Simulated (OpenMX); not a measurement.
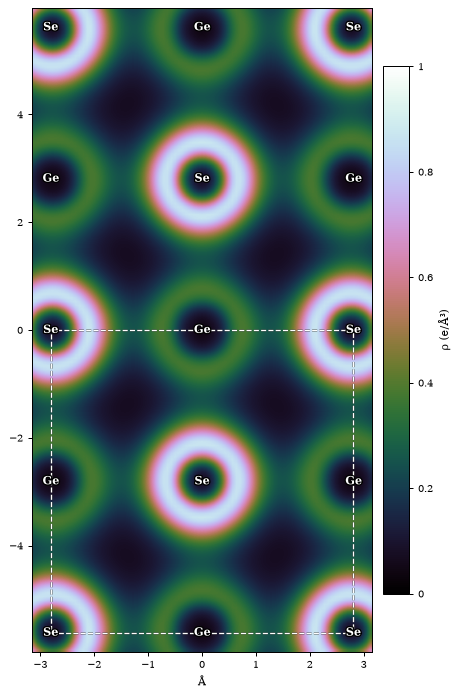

*GeSe. Valence charge density (pseudo) on the (100) plane of the conventional cell.*

Space group Fm-3m; a structure from a database of computed crystals, not necessarily the ambient phase; computed pressure about −3 GPa in this cell.

Theory: Kohn-Sham DFT of a periodic cell, LDA, OpenMX 2013 LDA set in OpenMX 3.8.5.

In a pseudopotential calculation such maps are meaningful between the atoms, not at the nuclei.

Input

```
from ase.io import read
from ase.calculators.openmx import OpenMX

atoms = read('GeSe.cif')

def calculator():
    omx = OpenMX(
        label='GeSe',
        command='openmx',
        nohup=True,
        xc='LDA',
        kpts=(5, 5, 5),
        system_currentdirectory='./',
        data_path='./DFT_DATA13',
        level_of_fileout=1,
        definition_of_atomic_species=[['Se', 'Se7.0-s3p2d2', 'Se_CA13'], ['Ge', 'Ge7.0-s3p2d2', 'Ge_CA13']],
        atoms_speciesandcoordinates_unit='Ang',
        atoms_speciesandcoordinates=[['1', 'Se', '0', '0', '0', 3.0, 3.0], ['2', 'Se', '0', '0', '0', 3.0, 3.0], ['3', 'Se', '0', '0', '0', 3.0, 3.0], ['4', 'Se', '0', '0', '0', 3.0, 3.0], ['5', 'Ge', '0', '0', '0', 2.0, 2.0], ['6', 'Ge', '0', '0', '0', 2.0, 2.0], ['7', 'Ge', '0', '0', '0', 2.0, 2.0], ['8', 'Ge', '0', '0', '0', 2.0, 2.0]],
        scf_spinpolarization='off',
        scf_electronictemperature=580.226,
        scf_energycutoff=300.0,
        scf_maxiter=100,
        scf_eigenvaluesolver='band',
        scf_mixing_type='rmm-diisk',
        scf_init_mixing_weight=0.05,
        scf_min_mixing_weight=0.001,
        scf_max_mixing_weight=0.3,
        scf_mixing_history=25,
        scf_mixing_startpulay=8,
        scf_criterion=1e-08,
        voronoi_charge=True,
        energy_decomposition=True,
    )
    return omx

atoms.calc = calculator()
print('stress_eV_A3', atoms.get_stress().round(8).tolist())
print('forces_eV_A', atoms.get_forces().round(6).tolist())
print('energy_eV', round(atoms.get_potential_energy(), 6))
```

Command:

```sh
python run.py > run.log
```

Below, planes, directions and counts refer to the conventional cell (a = 5.62 Å, b = 5.62 Å, c = 5.62 Å, α = 90.00°, β = 90.00°, γ = 90.00°).

Interpret the plot.

Answer.
- The section cuts through Se and Ge sites.
- Ge–Se (2.81 Å): the density is about 0.26 e/Å³ at the midpoint.
- Between the atoms the lowest density in this plane is 0.07 e/Å³.

Metal or insulator at this level of theory?

Answer. It is gapped, with a Kohn–Sham gap of 0.86 eV on the k-point mesh (the band edges may lie off the mesh, which would make the gap smaller).

The OpenMX run behind this (8 atoms in its input) took 10 min (wall time) on one thread of Intel Xeon 6975P-C (Granite Rapids). The host was shared with other jobs, which can slow a run.
